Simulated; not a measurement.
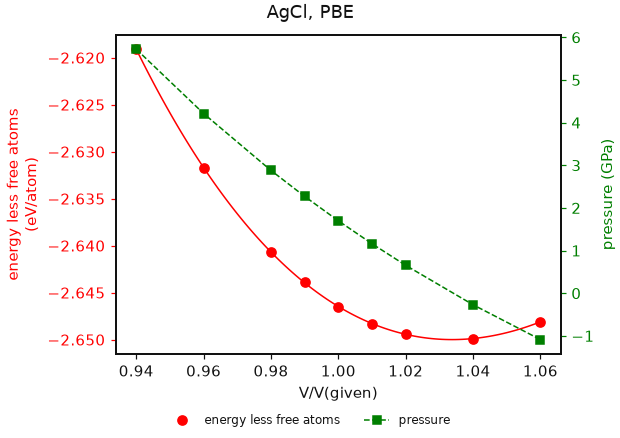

Computed with an electronic-structure code: periodic Kohn-Sham DFT of a crystal at fixed atoms, scaled to the stated factor times the given cell; pressure positive in compression, energy less spherical unpolarised free atoms. Level: PBE.

| setting | value |
| --- | --- |
| method | all-electron LAPW |
| relativity | scalar |
| k mesh | 9×9×8 |
| occupations | Fermi–Dirac |
| smearing width | 0.03 eV |
| basis error target | 1 (meV/atom) |
| nucleus | Gaussian |

The given structure:
```
CELL_PARAMETERS angstrom
1.87091 -5.55660 0.00000
1.87091 5.55660 0.00000
0.00000 0.00000 3.92404
ATOMIC_POSITIONS crystal
Ag 0.39656 0.60344 0.75000
Ag 0.60344 0.39656 0.25000
Cl 0.86545 0.13455 0.25000
Cl 0.13455 0.86545 0.75000
```

Energy less free atoms and pressure against V/V(given) for AgCl, space group Cmcm (No. 63).

V(given) is 20.40 Å³/atom.

A third-order Birch–Murnaghan fit gives V0 = 21.09 Å³/atom, B0 = 46.8 GPa and B′ = 5.2. The energy less free atoms is −2.6191 eV/atom at V/V(given) 0.94 and −2.6481 eV/atom at 1.06; the lowest computed point is at V/V(given) 1.04 (−2.6499 eV/atom), in a single well. The pressure falls from 5.721 GPa at V/V(given) 0.94 to −1.087 GPa at 1.06, and changes sign near 1.03.

Limits of the calculation: the atomic fractions, and in a volume scan the shape, are frozen while scaling, which makes layered, chain and framework solids too stiff.

One of the inputs:
```
crystal:
  lattice:
    - [1.870909703, -5.5565952358, 0.0]
    - [1.870909703, 5.5565952358, 0.0]
    - [0.0, 0.0, 3.92403735]
  atoms:
    - { symbol: Ag, position: [0.3965554, 0.6034446, 0.75] }
    - { symbol: Ag, position: [0.6034446, 0.3965554, 0.25] }
    - { symbol: Cl, position: [0.86544873, 0.13455127, 0.25] }
    - { symbol: Cl, position: [0.13455127, 0.86544873, 0.75] }
kpoints:
  mp_grid: { grid: [9, 9, 8] }
  band_path:
    path:
      - [0.0, 0.0, 0.0]
      - [-0.5, 0.5, 0.0]
      - [-0.2783418463, 0.7216581537, 0.0]
      - [0.2783418463, 0.2783418463, 0.0]
      - [0.0, 0.0, 0.0]
      - [0.0, 0.0, 0.5]
      - [0.2783418463, 0.2783418463, 0.5]
      - [-0.2783418463, 0.7216581537, 0.5]
      - [-0.5, 0.5, 0.5]
    npoints: 14
scf:
  occupations: { method: fermi_dirac, width: 0.03 }
hamiltonian:
  xc: pbe
  pseudopotentials: { kind: all_electron, lapw: { basis_error: 0.001 } }
output:
  forces: true
  stress: true
  eigenvalues: true
  populations: true
  dos: { projected: true, de: 0.2, e_range: [-14, 8] }
```

Command:
```bash
dft run input.yaml --threads 1 --pin off --max-ram 6144MiB --backend cpu --events-out ev --progress --plain --runs-dir out
```

Cost: 9 timed runs behind this (inputs of 4 atoms) took 74 to 99 s of wall time each (median 82 s), on one thread of Intel Xeon Platinum 8375C (Ice Lake) or Intel Xeon Platinum 8488C (Sapphire Rapids). The hosts were shared with other jobs. The program was a development build.
